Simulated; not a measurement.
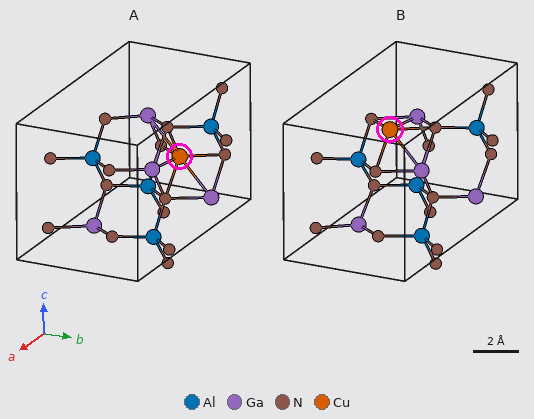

The two relaxed end points of a path for a defect cell of composition Al₄Ga₄CuN₈ (17 atoms in the cell). The picture is a ball-and-stick view of the simulation cell (origin moved), seen from a free direction. The moving atom is ringed, with any periodic copies. Bonds to atoms that aren't drawn are left out.

Level of theory: DFT PBE, scalar-relativistic, plane waves, PAW.

The input:
```yaml
crystal:
  lattice:
    - [3.1682734786, 3.1682734786, 4.4631407452]
    - [3.1682734786, -3.1682734786, -4.4631407452]
    - [-3.1682734786, 3.1682734786, -4.4631407452]
  atoms:
    - { symbol: Al, position: [0.49999294, 0.5106996116, 0.5112288371] }
    - { symbol: Al, position: [0.5000072591, -0.011247614, -0.0107198461] }
    - { symbol: Al, position: [-2.8423e-06, -0.000255937, 0.5002585287] }
    - { symbol: Al, position: [2.8423e-06, 0.4997171424, 0.0002628517] }
    - { symbol: Ga, position: [0.5000128435, 0.5102211947, -0.0102229216] }
    - { symbol: Ga, position: [0.4999928569, -0.0107868324, 0.51077012] }
    - { symbol: Ga, position: [-0.0210193742, -0.010798717, -0.0102456663] }
    - { symbol: Ga, position: [0.021028823, 0.5102471471, 0.5107837379] }
    - { symbol: "N", position: [0.2456650996, 0.3867672594, 0.1329611491] }
    - { symbol: "N", position: [0.2480002499, 0.8811355102, 0.6296544443] }
    - { symbol: "N", position: [0.7519938618, 0.8811184787, 0.1336496558] }
    - { symbol: "N", position: [0.7543592238, 0.3867780185, 0.6416596817] }
    - { symbol: "N", position: [0.7519886603, 0.8703321918, 0.618862624] }
    - { symbol: "N", position: [0.7543404021, 0.3670257734, 0.1132136924] }
    - { symbol: "N", position: [0.2480144299, 0.3663536125, 0.6188789296] }
    - { symbol: "N", position: [0.2456386321, 0.8583220158, 0.1132026592] }
    - { symbol: Cu, position: [0.5000077916, 0.2497024377, 0.2502779216] }
basis:
  ecutwfc: 420
  xc_grid: 2
kpoints:
  mp_grid: { grid: [3, 3, 3], shift: [0.0, 0.0, 0.0] }
hamiltonian:
  xc: pbe
scf:
  occupations: { method: gaussian, width: 0.02 }
output:
  forces: true
neb:
  images: 5
  f_tol: 0.05
  max_iterations: 70
  order_check: false
  final_atoms:
    - { symbol: Al, position: [0.5005457092, 0.5002856999, 0.5002828576] }
    - { symbol: Al, position: [0.5005144657, 0.0002530947, 0.000255937] }
    - { symbol: Al, position: [0.0005292255, -0.0107066716, 0.4893003884] }
    - { symbol: Al, position: [0.0005277679, 0.511254873, 0.011247614] }
    - { symbol: Ga, position: [0.5215569524, 0.5107796893, 0.0107868324] }
    - { symbol: Ga, position: [0.4795558837, -0.0102083511, 0.4897788053] }
    - { symbol: Ga, position: [0.0005530507, -0.0102206572, 0.010798717] }
    - { symbol: Ga, position: [0.0005365908, 0.510781676, 0.4897528529] }
    - { symbol: "N", position: [0.2548806433, 0.3873166163, 0.1416779842] }
    - { symbol: "N", position: [0.252525317, 0.8816608173, 0.6336463875] }
    - { symbol: "N", position: [0.7485304322, 0.8816564686, 0.1296678082] }
    - { symbol: "N", position: [0.746187919, 0.3873146288, 0.6329742266] }
    - { symbol: "N", position: [0.7461938897, 0.8588978402, 0.6132327406] }
    - { symbol: "N", position: [0.7485189341, 0.3668647397, 0.1188644898] }
    - { symbol: "N", position: [0.2548816633, 0.3675812053, 0.6132219815] }
    - { symbol: "N", position: [0.252531177, 0.8708753831, 0.1188815213] }
    - { symbol: Cu, position: [1.0005754839, 0.2503053539, 0.7502975623] }
```

Run as
```bash
dft run input.yaml --threads 4 --pin off --max-ram 8192MiB --backend cpu --events-out ev --progress --plain --runs-dir out
```

Q: Predict the minimum-energy path and its barrier.

A: The barrier is about 1.97 eV in both directions, with image 3 at the top; the ends have the same energy. The Cu atom travels furthest, 3.17 Å from end to end, along [1 0 1], on a path that bends up to 0.52 Å away from the straight line. At the highest image its nearest neighbour (N) is 1.87 Å away, against 2.02 Å at the start, and the surrounding atoms stand up to 0.36 Å off the mean of their end positions. The band converged in 10 iterations, with a climbing image at the top.

Energies of the converged images:

| image | path (Å) | E (eV) |
| --- | --- | --- |
| 0 | 0.00 | 0.000 |
| 1 | 0.62 | 0.483 |
| 2 | 1.25 | 1.320 |
| 3 | 1.87 | 1.967 |
| 4 | 2.50 | 1.320 |
| 5 | 3.12 | 0.482 |
| 6 | 3.75 | 0.000 |

The geometry at the top of the path:

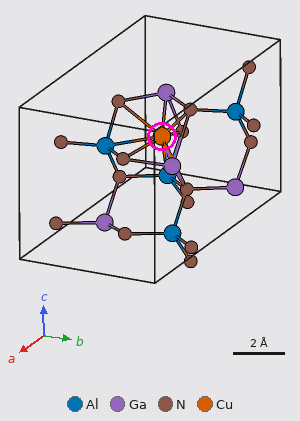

Limits of the set-up: the cell has an odd number of electrons but was run without spin polarisation; the periodic images lie only 6.3 Å apart, so the values are limited by the cell's size.

Cost: 5.8 min on 4 threads of Arm Neoverse V2, with other jobs on the host, peak memory 1.5 GiB.
